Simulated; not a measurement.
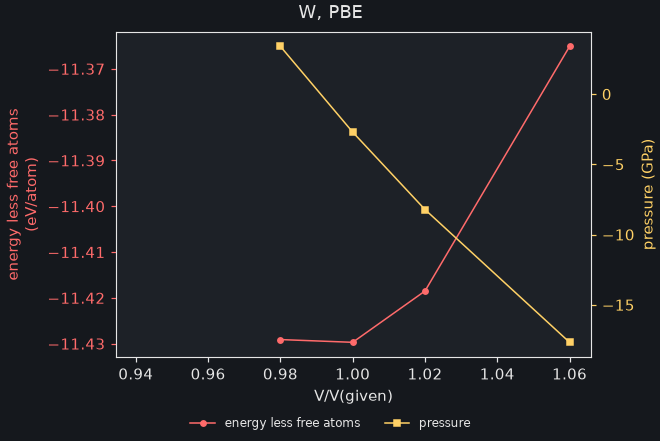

The picture above shows the energy less free atoms and pressure against V/V(given) for W, space group Im-3m (No. 229).

Structure:
```xyz
1
Lattice="-1.5973 1.5973 1.5973 1.5973 -1.5973 1.5973 1.5973 1.5973 -1.5973" Properties=species:S:1:pos:R:3 pbc="T T T"
W     0.0000    0.0000    0.0000
```

Calculation: periodic Kohn-Sham DFT of a crystal at fixed atoms, scaled to the stated factor times the given cell; pressure positive in compression, energy less spherical unpolarised free atoms. Level: PBE.

method all-electron LAPW; relativity scalar; k mesh 14×14×14; occupations Fermi–Dirac; smearing width 0.08 eV; basis error target 1 (meV/atom); nucleus Gaussian.

V(given) is 16.30 Å³/atom.

The point at V/V(given) 0.941 is left out of the plot. What does the calculation give there?

```tsv
V/V(given)	energy less free atoms (eV/atom)	pressure (GPa)
0.941	-11.3883	17.4
```

Limits of the calculation: no spin-orbit coupling on heavy atoms.

Timing: 5 timed runs behind this took 6.6 to 9.8 s of wall time each (median 7.5 s), on one thread (processor not recorded). The program was a development build.
